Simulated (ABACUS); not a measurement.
# A series of single points on Hf

System: Hf (Fm-3m, 1 atom in the cell).
Method: Kohn-Sham DFT of a periodic cell, PBE, PseudoDojo NC SR 0.4.1 PBE standard, no spin polarisation (ABACUS 3.10.1).

The 7 runs differ only in the geometry, by an even scaling of the cell at fixed fractional positions. The structure derives from an entry of the Crystallography Open Database.

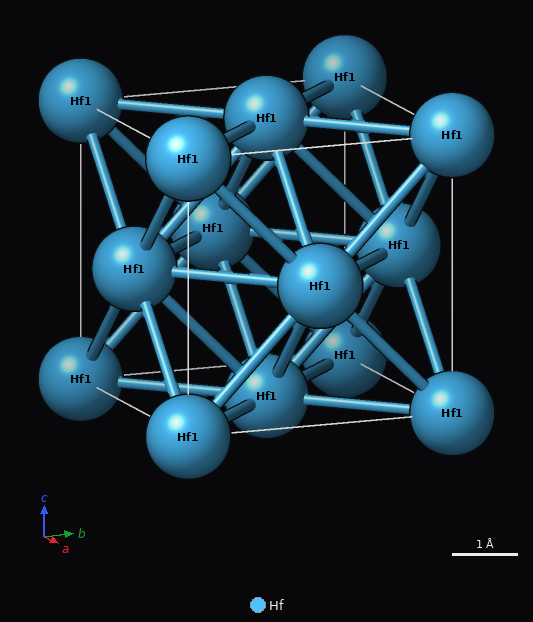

Figure 1. The structure of run 4 (ball-and-stick view of the cell 4 times as large as that of the calculation, set on its symmetry axes, seen slightly off an axis; atoms are numbered from 1 in the order of the input).

**Input file of run 4**
```
INPUT_PARAMETERS
suffix              Hf
calculation         scf
basis_type          lcao
pseudo_dir          ./
orbital_dir         ./
symmetry            1
dft_functional      pbe
ecutwfc             100
pseudo_rcut         10
nspin               1
nbands              10
ks_solver           genelpa
smearing_method     fd
smearing_sigma      0.00367493
scf_thr             1e-07
scf_nmax            100
mixing_type         broyden
mixing_beta         0.7
cal_force           1
cal_stress          1
out_mul             1
```

**File STRU of run 4**
```
ATOMIC_SPECIES
Hf 178.4900 Hf.upf

NUMERICAL_ORBITAL
Hf_confined-atom_8au_3s2p2d1f.orb

LATTICE_CONSTANT
1.8897261246

LATTICE_VECTORS
0.0000000000 2.2200000000 2.2200000000
2.2200000000 0.0000000000 2.2200000000
2.2200000000 2.2200000000 0.0000000000

ATOMIC_POSITIONS
Direct

Hf
0.0
1
0.0000000000 0.0000000000 0.0000000000 1 1 1
```

**File KPT of run 4**
```
K_POINTS
0
Gamma
10 10 10 0 0 0
```

Command:
```bash
OMP_NUM_THREADS=1 mpirun -np 4 abacus > log
```

Run 6 differs from it as follows:
```diff
-0.0000000000 2.2200000000 2.2200000000
-2.2200000000 0.0000000000 2.2200000000
-2.2200000000 2.2200000000 0.0000000000
+0.0000000000 2.2492138765 2.2492138765
+2.2492138765 0.0000000000 2.2492138765
+2.2492138765 2.2492138765 0.0000000000
```

**Results, with one run withheld**

```csv
run,volume per atom (Å³),"free energy per atom, from the lowest run given (meV)",pressure (GPa)
1,20.569,65.92,11.57
2,21.007,38.42,8.58
3,21.444,18.76,5.86
4,21.882,6.19,3.40
5,22.320,0.00,1.16
6,22.757,?,?
7,23.195,4.52,−2.70
```

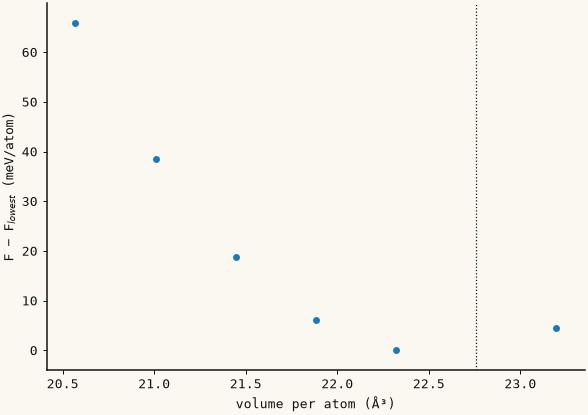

Figure 2. Free energy per atom of the runs given; the dotted line marks run 6.

Fit the runs given and predict run 6.

A cubic polynomial in V^(−2/3) (the Birch–Murnaghan form), fitted to the 6 runs given, misses them by at most 0.02 meV per atom. With x = V^(−2/3) − 0.12851 Å⁻², it reads F = 10.413 + 6882.4 x + 1.0496e+06 x² + 3.692e+05 x³ (meV per atom). At run 6 it gives −0.37 meV per atom, and the run itself gives −0.38. The slope of the fit gives a pressure −dF/dV of −0.86 GPa there, and the run prints −0.86 GPa. The fit has its minimum at 22.566 Å³ per atom, where V d²F/dV² gives 104 GPa: the bulk modulus at this level, since symmetry fixes the shape and the positions.

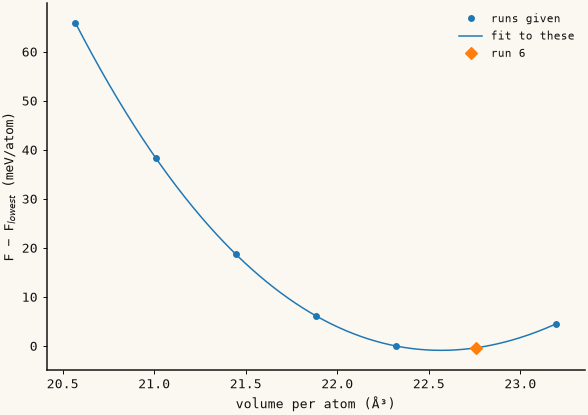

Figure 3. The fit and the withheld run.

**Some lines of the output (run 6)**
```
[...]
                          Volume (Bohr^3) = 153.574
                             Volume (A^3) = 22.7574
 E_Fermi        1.0556399398         14.3627182181
 E_Fermi        1.0437209896         14.2005525811
 E_Fermi        1.0420277729         14.1775151859
 E_Fermi        1.0420602742         14.1779573885
 E_Fermi        1.0420576701         14.1779219584
 E_Fermi        1.0420597839         14.1779507174
 E_KS(sigma->0) -112.8206072437      -1535.0031103341
 E_Fermi        1.0420597167         14.1779498029
 final etot is -1535.0093149 eV
 EFERMI = 14.177949803 eV
 TOTAL-PRESSURE: -8.612484 KBAR
 !FINAL_ETOT_IS -1535.0093148936759917 eV
```

Notes: Points of doubt noted for this run: home made orbitals. Spin–orbit coupling is left out, which matters for Hf.

Wall time of the runs: PBE equation of state (6 runs), 3.9 to 4.7 s each; PBE single point, 4.3 s. They ran on 4 MPI ranks of Intel Xeon Platinum 8581C (Emerald Rapids). This isn't a like-for-like benchmark. The hosts were shared with other jobs, which can slow a run.
